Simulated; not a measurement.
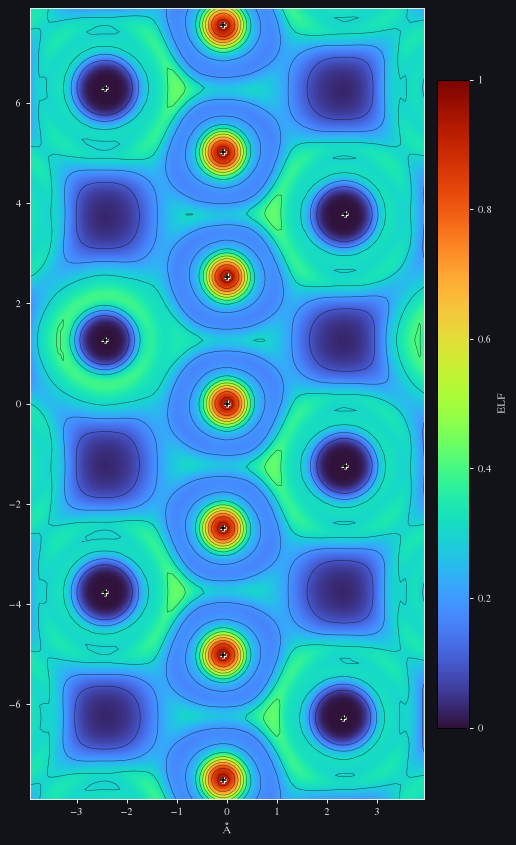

The ELF on a plane through atoms (crosses mark nuclei in the plane).

Method: DFT PBEsol, scalar-relativistic, plane waves, PAW.

Candidates:
A. Cu$_{6}$Sn$_{5}$Pb, a = 7.17 Å, b = 7.17 Å, c = 15.07 Å, α = 90.00°, β = 90.00°, γ = 120.00°. Space group R32; computed without spin polarisation.
B. SnPt$_{3}$, a = 4.01 Å, b = 4.01 Å, c = 4.01 Å, α = 90.00°, β = 90.00°, γ = 90.00°. Space group Pm-3m.

Question: Which system is this?

Answer: Candidate A: Cu$_{6}$Sn$_{5}$Pb on the (100) plane of the conventional cell, which holds Cu, Pb and Sn. Cu–Cu (2.49 Å): the ELF is about 0.25 at the midpoint: no shared electron pair shows on this line. Cu–Sn (2.66 Å): the ELF is about 0.40 at the midpoint.

Of two timed runs behind this (inputs of 4 to 12 atoms), the shorter needed 99 s of wall time and the longer 8.1 min, on 1 to 2 threads of Intel Xeon at 2.5 GHz (Skylake/Cascade Lake). The hosts were shared with other jobs. The program was a development build.
